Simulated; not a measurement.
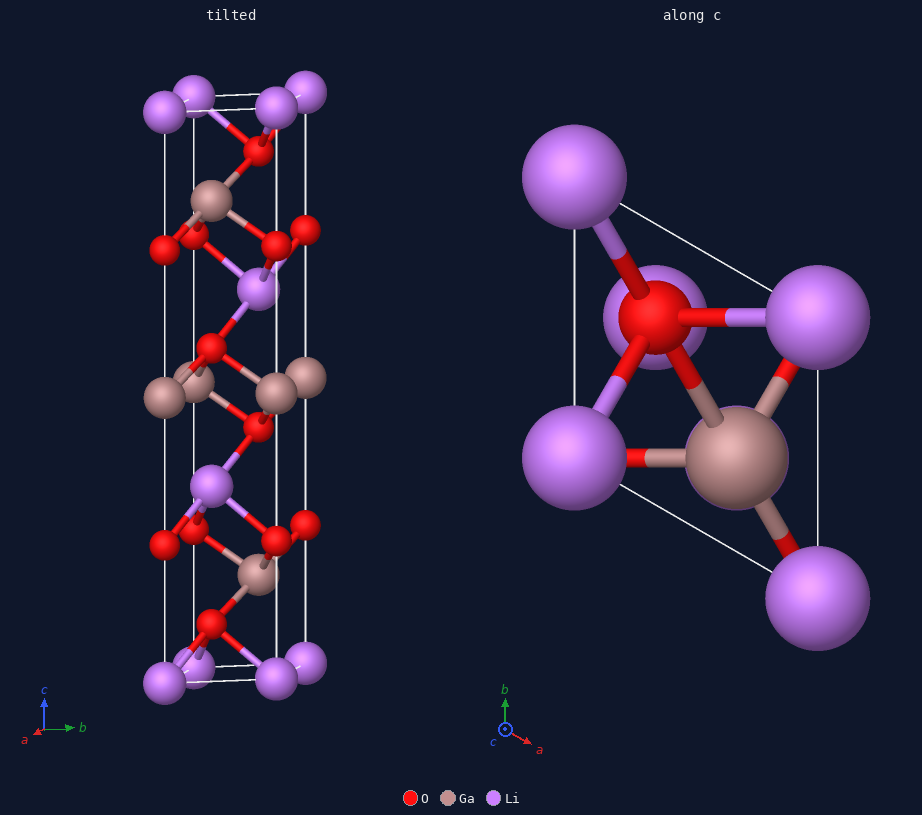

We look at a ball-and-stick model of the crystal slightly off an axis and along the c axis. The conventional unit cell is drawn as a box. Cell: a = 2.96 Å, b = 2.96 Å, c = 14.69 Å, α = 90.00°, β = 90.00°, γ = 120.00°.

This is a structure as deposited in the Crystallography Open Database, scaled to 104.8 % of the listed volume, not relaxed. It went into a calculation with the program.

### Explain the picture.

The formula is LiGaO2. It takes space group R-3m (No. 166) on a rhombohedral (trigonal R) lattice. The prototype is α-NaFeO₂ type. The cell has 12 atoms, namely 3 Li, 3 Ga, 6 O. Each O has three Ga and three Li in a distorted octahedral arrangement (about 2.0 Å to Ga, 2.2 Å to Li). Each Ga is bonded to six O in an octahedral arrangement at about 2.0 Å. Li bonds to six O in an octahedral arrangement at about 2.2 Å. With all bonds counted the structure is a three-dimensional framework. Leaving out the bonds to Li, what remains is GaO2 layers parallel to (001).

Electronic-structure method: unnamed code, DFT, PAW plane waves, r2SCAN. Parameters: plane-wave cutoff 500 eV, k-points about 0.25 Å⁻¹ apart, Fermi-Dirac smearing of 0.1 eV, no spin polarisation.

### Classify it as metallic or gapped, with the value.

An insulator at this level, with a gap of 4.36 eV on the k-mesh.

### How charged are the atoms, by the Bader scheme?

Li +0.91 e; Ga +1.93 e; O -1.42 e.

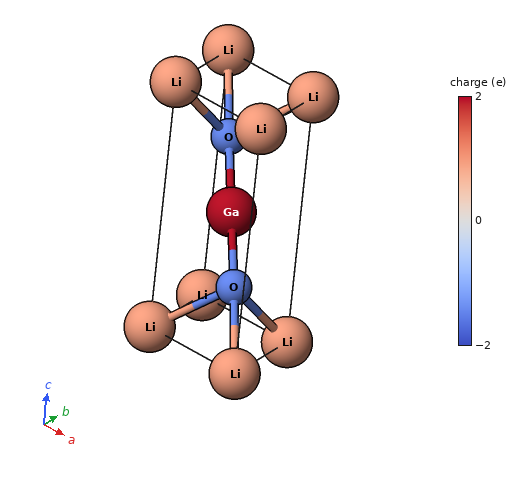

The atoms coloured by those charges. The run's cell of 4 atoms is drawn, so axes and origin can differ from the first picture.

### Does the calculation find this structure at rest?

No. The largest force is 0.54 eV/Å, on O. The pressure is -9.1 GPa, so the cell would contract.

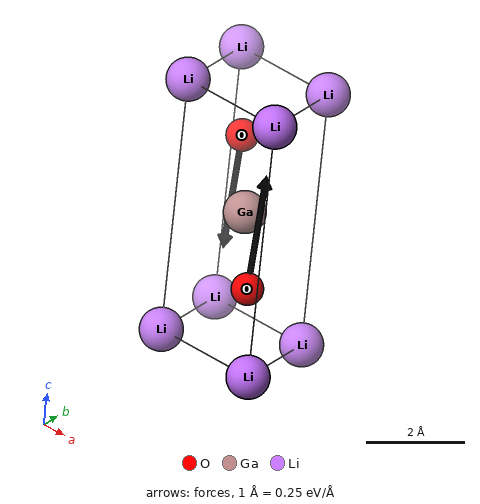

The forces as arrows. The run's cell of 4 atoms is drawn, so axes and origin can differ from the first picture.

Cost: the run behind this (4 atoms in its input) took 47 s on one thread (processor not recorded). The program was a development build.
